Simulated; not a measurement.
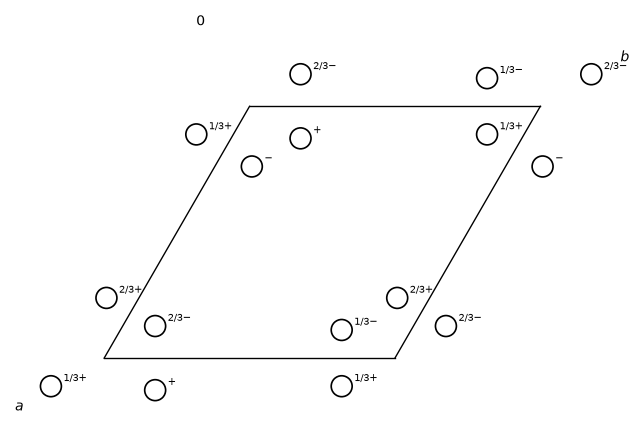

General positions of a space group, projected down c, computed from the operations of a computed or model structure of composition HgTe.

A circle is a general position, a comma marks the mirror image, + and − with a fraction give the height (along the projection axis: ½+ is ½ plus the coordinate, − is its negative), and a split circle stands for two positions above each other.

**Which space group is it?**

No. 154, P3₂21; primitive trigonal (hexagonal lattice), point group 32, 6 general positions a cell.

**Write the general positions (in any order).**

x, y, z
−y, x−y, z+2/3
−x+y, −x, z+1/3
y, x, −z
x−y, −y, −z+1/3
−x, −x+y, −z+2/3

Time and hardware: the PBE-D3(BJ) relaxation behind this took 27 s on 2 threads of AMD EPYC 7R13 (Zen 3). Shared host; development build.
